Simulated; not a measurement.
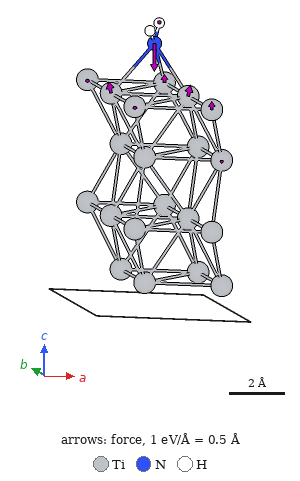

Starting geometry of a slab of composition Ti16H2N (cut from the P6_3/mmc phase) with the computed forces as purple arrows. The picture is a ball-and-stick view of the cell of the calculation, outlined in the plane, without the vacuum (origin shifted), seen slightly off an axis.

Case: 1 NH2 a cell, anchor, over a hollow Ti-Ti-Ti site. The slab is the (0 0 1) face of Ti with NH2 on it. 8 atoms are held fixed.

The calculation used DFT PBE+D3(BJ), scalar-relativistic, plane waves, PAW.

Input file:
```yaml
crystal:
  lattice:
    - [5.7729299511, 0.0, 0.0]
    - [-2.8864649755, 4.9995039919, 0.0]
    - [0.0, 0.0, 25.4749747967]
  atoms:
    - { symbol: Ti, position: [0.3333333333, 0.1666666667, 0.3140336767] }
    - { symbol: Ti, position: [0.3333333333, 0.6666666667, 0.3140336767] }
    - { symbol: Ti, position: [0.8333333333, 0.1666666667, 0.3140336767] }
    - { symbol: Ti, position: [0.8333333333, 0.6666666667, 0.3140336767] }
    - { symbol: Ti, position: [0.1666666667, 0.3333333333, 0.4038096697] }
    - { symbol: Ti, position: [0.1666666667, 0.8333333333, 0.4038096697] }
    - { symbol: Ti, position: [0.6666666667, 0.3333333333, 0.4038096697] }
    - { symbol: Ti, position: [0.6666666667, 0.8333333333, 0.4038096697] }
    - { symbol: Ti, position: [0.3333333333, 0.1666666667, 0.4969352585] }
    - { symbol: Ti, position: [0.3333333333, 0.6666666667, 0.4969352585] }
    - { symbol: Ti, position: [0.8333333333, 0.1666666667, 0.4969352585] }
    - { symbol: Ti, position: [0.8333333333, 0.6666666667, 0.4969352585] }
    - { symbol: Ti, position: [0.1666666667, 0.3333333333, 0.5823076605] }
    - { symbol: Ti, position: [0.1666666667, 0.8333333333, 0.5823076605] }
    - { symbol: Ti, position: [0.6666666667, 0.3333333333, 0.5823076605] }
    - { symbol: Ti, position: [0.6666666667, 0.8333333333, 0.5823076605] }
    - { symbol: "N", position: [0.0, 0.0, 0.6513950694], spin: 1.0 }
    - { symbol: H, position: [0.0798031377, 0.162926531, 0.6754913179] }
    - { symbol: H, position: [-0.0798031377, -0.162926531, 0.6754913179] }
basis:
  ecutwfc: 420
kpoints:
  mp_grid: { grid: [4, 4, 1] }
hamiltonian:
  xc: pbe
  dispersion: d3bj
scf:
  occupations: { method: gaussian, width: 0.1 }
output:
  forces: true
  eigenvalues: true
  populations: true
  write_density: true
  write_potential: true
  elf: true
  volumetric_format: npy
magnetization:
  spin_polarized: true
relax:
  adjacent_minimum: "off"
  f_tol: 0.04
  max_steps: 100
  constraints: [{ sites: [0, 1, 2, 3, 4, 5, 6, 7] }]
efield:
  axis: 3
  dipole_correction: true
  ramp_width: 0.04
```

Command:
```bash
dft run input.yaml --threads 8 --pin off --max-ram 20480MiB --backend cpu --events-out ev --progress --plain --runs-dir out
```

Question: Is this structure relaxed? If not, where do the atoms go?

Answer: It isn't relaxed: the largest force vector, on N17, is 2.13 eV/Å. The final displacements follow the starting forces only in part (cosine between the two patterns 0.48). The atom that moves furthest is H19 (0.49 Å at 11° to the normal (−c side)). Largest moves by element: H 0.49 Å, N 0.33 Å, Ti 0.08 Å. The lattice vectors keep their values. Among the contacts that change: Ti13–N17 2.424 → 2.147 Å, Ti14–N17 2.424 → 2.216 Å, Ti14–Ti16 2.886 → 3.001 Å, Ti14–Ti16 (another image) 2.886 → 2.772 Å. Bond angles that change, for instance: Ti16–N17–H19 99.7° → 85.5°, Ti14–N17–H19 99.0° → 85.3°, Ti14–N17–Ti16 73.1° → 85.2°. The energy falls by 0.450 eV per cell of the calculation in 7 accepted moves (8 points after the start). Largest force component left free by the constraints: 2.1 eV/Å at the start, 0.0079 eV/Å at the end. 1 step only repeated the SCF at the same geometry. The program noted that the starting moments weren't kept. The run took 10 min on 8 threads of Intel(R) Xeon(R) Processor @ 2.50GHz (Skylake/Cascade Lake) (shared host), peak memory 3.9 GiB.

Limits of the set-up: the periodic images lie only 5.8 Å apart, so the values are limited by the cell's size.
